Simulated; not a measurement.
The structure in question:

```yaml
crystal:
  lattice:
    - [3.94906, 0.00089, -0.00280]
    - [-1.97535, 3.41963, -0.00283]
    - [0.00935, 0.01598, 9.43722]
  atoms:
    - { symbol: In, position: [0.33332, 0.66717, 0.19503] }
    - { symbol: Se, position: [0.33404, 0.66787, 0.66231] }
    - { symbol: In, position: [0.66717, 0.33435, 0.80497] }
    - { symbol: Se, position: [0.00025, 0.00076, 0.00000] }
    - { symbol: Se, position: [0.66645, 0.33365, 0.33769] }
```

What would you see if this were drawn?

The stoichiometry is In$_{2}$Se$_{3}$. Within 0.01 Å the space group is P-3m1 (No. 164), primitive hexagonal. The cell comprises 1 formula unit: 2 In, 3 Se. Each In atom has six Se in a distorted octahedral arrangement at 2.65 to 2.93 Å around it. The bonds build In2Se3 layers parallel to (001).

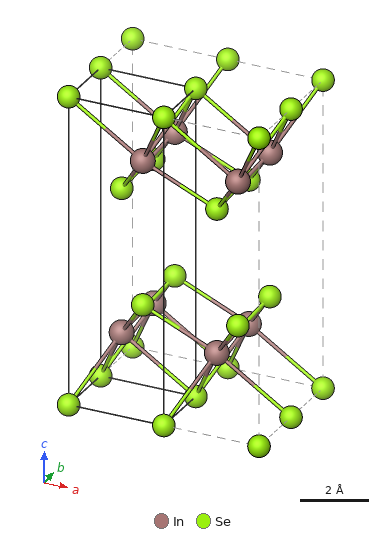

The figure gives a ball-and-stick picture of the atoms, viewed slightly off an axis. The solid frame is a single unit cell within a 2×2×1 block. Colours: indium brown, selenium green.

The structure comes from a structure listed in the Materials Project. Earlier steps of the study, as a rule a relaxation of our own, may have changed the cell and positions, so they can lie some per cent off the listed ones. An electronic-structure calculation with the program was run on it.

The run behind this (5 atoms in its input, 3 SCF iterations) took 27 s (wall time) on 4 threads of Intel Xeon at 2.5 GHz (Skylake/Cascade Lake), with a peak memory of 1.1 GiB. Command: `dft run input.yaml --threads 4 --pin off --max-ram 12288MiB --backend cpu --events-out ev --progress --plain --runs-dir out`. The host was shared, and the program was a development build.
